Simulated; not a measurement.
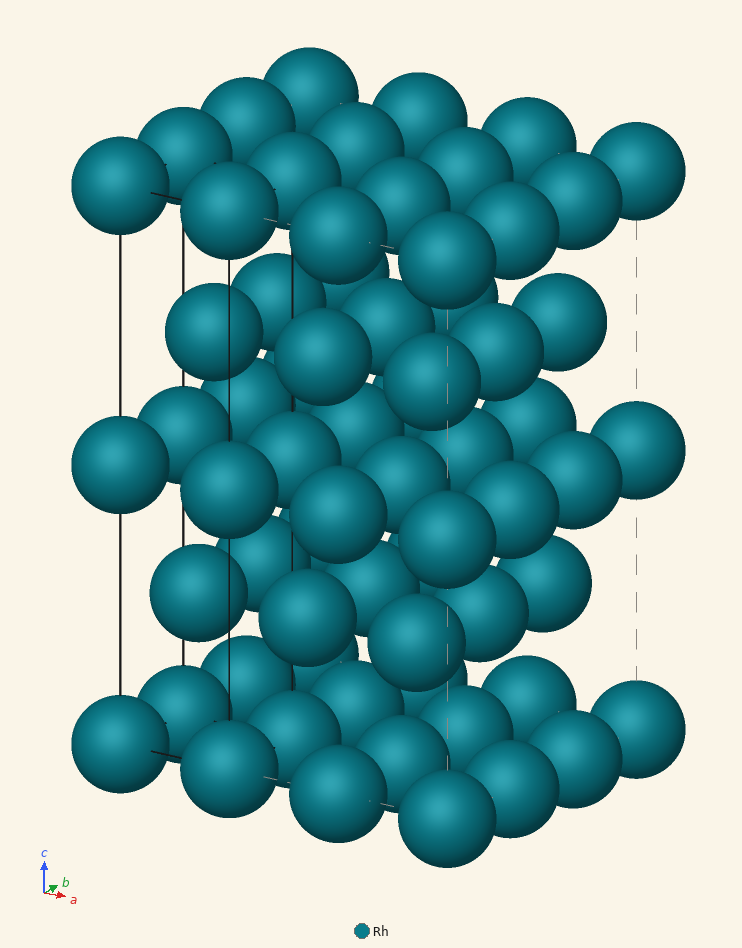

A spheres-only picture of a crystal structure, seen slightly off an axis. The drawing covers 3×3×1 cells, and the solid lines enclose one conventional unit cell.

Caption:

- The element is rhodium.
- It is primitive hexagonal, space group P6_3/mmc (No. 194).
- This arrangement goes by the name double hexagonal close-packed (α-La type).
- The cell holds four atoms.
- Around each Rh lie twelve Rh.

The model was built from a structure listed in the Materials Project. Later steps of the study changed the cell or its atoms. An electronic-structure calculation with the program was run on it.

At this level of theory the run's own cell isn't at rest (stretched, at -14 GPa), so its distances can differ from those at equilibrium, the more so the softer the solid.

The r2SCAN single point behind this (4 atoms in its input) took 1.8 min (wall time) on one thread of Intel Xeon at 2.5 GHz (Skylake/Cascade Lake), with a peak memory of 0.89 GiB. The host was shared with other jobs. The program was a development build.
